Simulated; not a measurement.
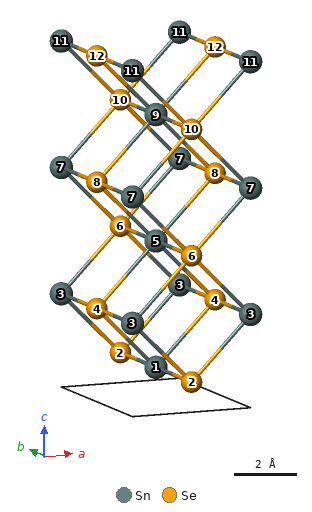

This is the input geometry for a relaxation of a slab of composition SnSe (cut from the Fm-3m phase). The picture is a ball-and-stick view of the cell of the calculation, outlined in the plane, without the vacuum, seen slightly off an axis.

Case: (1 1 0) slab, atoms relaxed. The slab is the (1 1 0) face of SnSe.

The calculation used an electronic-structure code, DFT PBEsol, scalar-relativistic, plane waves, PAW.

The input:
```yaml
crystal:
  lattice:
    - [4.2041099661, 0.0, 0.0]
    - [0.0, 5.9455093317, 0.0]
    - [0.0, 0.0, 25.5102749152]
  atoms:
    - { symbol: Sn, position: [0.5, 0.5, 0.2939991837] }
    - { symbol: Se, position: [0.5, 0.0, 0.2939991837] }
    - { symbol: Sn, position: [0.0, 0.0, 0.3763995102] }
    - { symbol: Se, position: [0.0, 0.5, 0.3763995102] }
    - { symbol: Sn, position: [0.5, 0.5, 0.4587998367] }
    - { symbol: Se, position: [0.5, 0.0, 0.4587998367] }
    - { symbol: Sn, position: [0.0, 0.0, 0.5412001633] }
    - { symbol: Se, position: [0.0, 0.5, 0.5412001633] }
    - { symbol: Sn, position: [0.5, 0.5, 0.6236004898] }
    - { symbol: Se, position: [0.5, 0.0, 0.6236004898] }
    - { symbol: Sn, position: [0.0, 0.0, 0.7060008163] }
    - { symbol: Se, position: [0.0, 0.5, 0.7060008163] }
basis:
  ecutwfc: 420
kpoints:
  mp_grid: { grid: [6, 5, 1] }
hamiltonian:
  xc: pbesol
scf:
  occupations: { method: gaussian, width: 0.05 }
output:
  forces: true
  eigenvalues: true
relax:
  adjacent_minimum: "off"
  f_tol: 0.02
  max_steps: 60
efield:
  axis: 3
  dipole_correction: true
  ramp_width: 0.04
```

Run as
```bash
dft run input.yaml --threads 1 --pin off --max-ram 2560MiB --backend cpu --events-out ev --progress --plain --runs-dir out
```

Question: What does the optimiser find from here?

Answer: After 4 geometry steps the energy has fallen by 0.568 eV per cell of the calculation. Largest force component: 0.93 eV/Å at the start, 0.0063 eV/Å at the end. The largest moves relative to the structure's centre, 0.24 Å, are those of Sn3 and Sn9. Sn9 goes along the normal (+c). Largest moves by element: Sn 0.24 Å, Se 0.21 Å. The cell stays as it was. Some distances before and after: Se4–Sn5 2.973 → 3.221 Å, Se8–Sn9 2.973 → 3.213 Å, Se10–Sn11 2.973 → 2.790 Å, Se6–Sn7 2.973 → 2.823 Å. Bond angles that change, for instance: Sn5–Se4–Sn5 90.0° → 81.5°, Se4–Sn5–Se4 90.0° → 81.5°, Se6–Sn3–Se6 90.0° → 81.7°.

After the run, drawn alike:

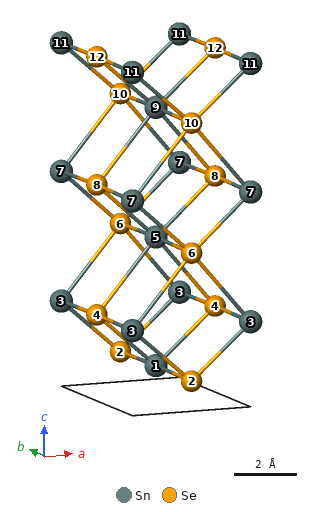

Timing: the PBEsol relaxation behind this (12 atoms in its input) needed 8.7 min (wall time) on one thread of Intel Xeon Platinum 8259CL (Skylake/Cascade Lake), with a peak memory of 1.2 GiB. The host was shared, and the program was a development build.
